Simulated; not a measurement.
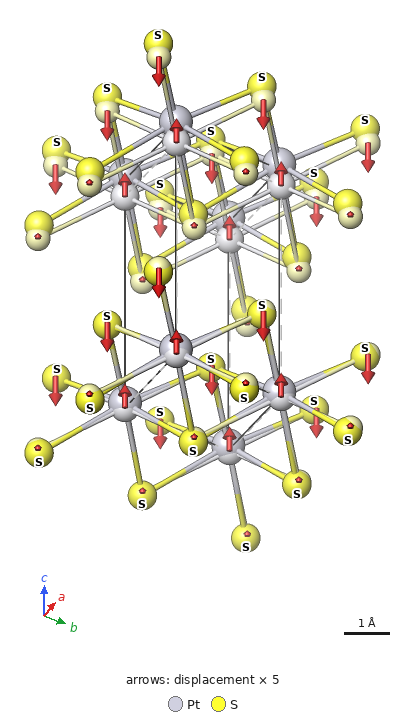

A symmetric starting cell of PtS$_{2}$, drawn pale, and a changed version of it, drawn solid. The red arrows show how the atoms are displaced (without the part that the change of the cell carries along), magnified 5 times. Besides, the cell is strained by +7.8 % along c and −1.2 % across it (volume +5.2 %). Style: ball-and-stick. Shown: the cell of the calculation, from a free direction.

Method: DFT PBE, scalar-relativistic, plane waves, PAW. (plane-wave cutoff 420 eV; k-point mesh 12 × 12 × 8; occupations gaussian; smearing width 0.05 eV; no spin polarisation)

**How are the atoms displaced, and what does the calculation give?**

Atoms are displaced by up to 0.14 Å (root mean square over those that move 0.11 Å) relative to the cell: Pt 0.12 Å along +c. No relaxation follows. The starting cell wasn't computed here and needn't be at equilibrium, so the pressure needn't be due to the change alone. The pressure is 5.2 GPa (not all of it need come from the change, since the unchanged cell can be under pressure at this level too). The principal stresses (compression positive) are 1.4 GPa along c and 7.1 GPa across it. The largest force is 3.2 eV/Å, on the Pt atom, along −c. The forces mostly point back along the displacements (cosine −0.80). Some distances before and after: Pt–S 2.402 → 2.300 to 2.485 Å. The space group (tolerance 0.01 Å) goes from P-3m1 (No. 164) to P3m1 (No. 156).

Timing: the PBE single point behind this (3 atoms in its input) needed 6.9 s of wall time on one thread (processor not recorded). The command was `dft run input.yaml --threads 1 --pin off --max-ram 1331MiB --backend cpu --events-out ev --progress --plain --runs-dir out`. The program was a development build.
